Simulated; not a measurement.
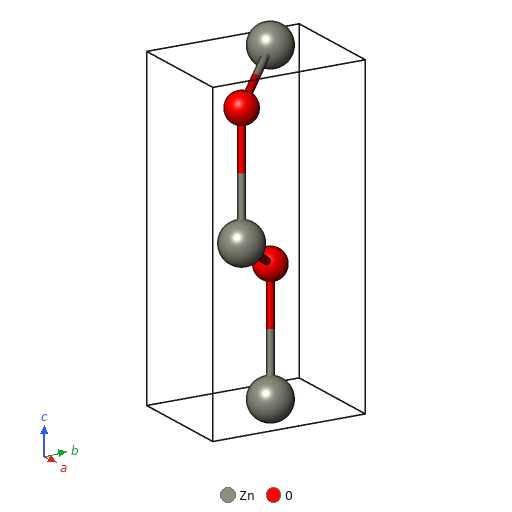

System: ZnO, space group P6_3mc (No. 186). The picture shows the cell.

The given structure:
```yaml
crystal:
  lattice:
    - [3.24940, 0.00000, 0.00000]
    - [-1.62470, 2.81406, 0.00000]
    - [0.00000, 0.00000, 5.20380]
  atoms:
    - { symbol: Zn, position: [0.33333, 0.66667, 0.00000] }
    - { symbol: Zn, position: [0.66667, 0.33333, 0.50000] }
    - { symbol: O, position: [0.33333, 0.66667, 0.38210] }
    - { symbol: O, position: [0.66667, 0.33333, 0.88210] }
```

Computed with an electronic-structure code: deformation of a crystal at fixed volume, lengths along the axis scaled against those across it, fractional coordinates fixed, by plane-wave density functional theory with PAW datasets, free energies less that of the undisturbed cell; scalar-relativistic. Level: PBE, no spin polarisation.

wave cutoff 420 eV; k mesh 12×12×6; occupations Gaussian; smearing width 0.05 eV; k shift (0, 0, 0) (mesh steps); start as given; path axial; axis direction (0, 0, 1) (Cartesian unit vector).

Describe the result: the energy change against relative axial ratio. The relative axial ratio takes the values 0.80, 0.85, 0.92, 0.96, 1.00, 1.05, 1.10, 1.20, 1.30.

The energy change is 328 meV/atom at relative axial ratio 0.80 and 315 meV/atom at 1.30; the lowest computed point is at relative axial ratio 1.00 (0 meV/atom), in a single well.

```json
{"axial ratio relative to the start": "0.80", "energy change (meV/atom)": "328"}
{"axial ratio relative to the start": "0.85", "energy change (meV/atom)": "167"}
{"axial ratio relative to the start": "0.92", "energy change (meV/atom)": "42"}
{"axial ratio relative to the start": "0.96", "energy change (meV/atom)": "10"}
{"axial ratio relative to the start": "1.00", "energy change (meV/atom)": "0"}
{"axial ratio relative to the start": "1.05", "energy change (meV/atom)": "12"}
{"axial ratio relative to the start": "1.10", "energy change (meV/atom)": "46"}
{"axial ratio relative to the start": "1.20", "energy change (meV/atom)": "160"}
{"axial ratio relative to the start": "1.30", "energy change (meV/atom)": "315"}
```

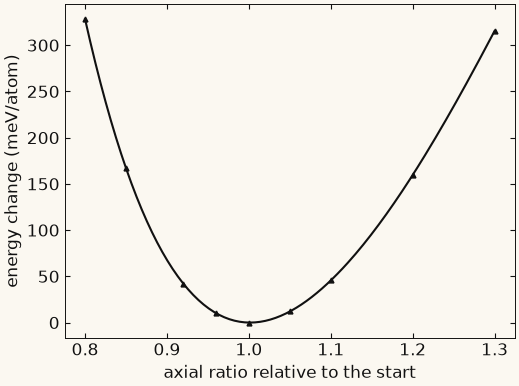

Caveats: gap closes along the scan on a mesh chosen for the insulator; reference crystal is not relaxed; the atomic fractions, and in a volume scan the shape, are frozen while scaling, which makes layered, chain and framework solids too stiff.

Timing: 9 of the runs behind this (PBE single point; inputs of 4 atoms) needed 6.5 to 8.4 s of wall time each (median 7 s), on one thread of AMD EPYC 7R43 (Zen 3). Launch command: `dft run input.yaml --threads 1 --pin off --max-ram 2560MiB --backend cpu --events-out ev --progress --plain --runs-dir out`. The hosts were shared, and the program was a development build.
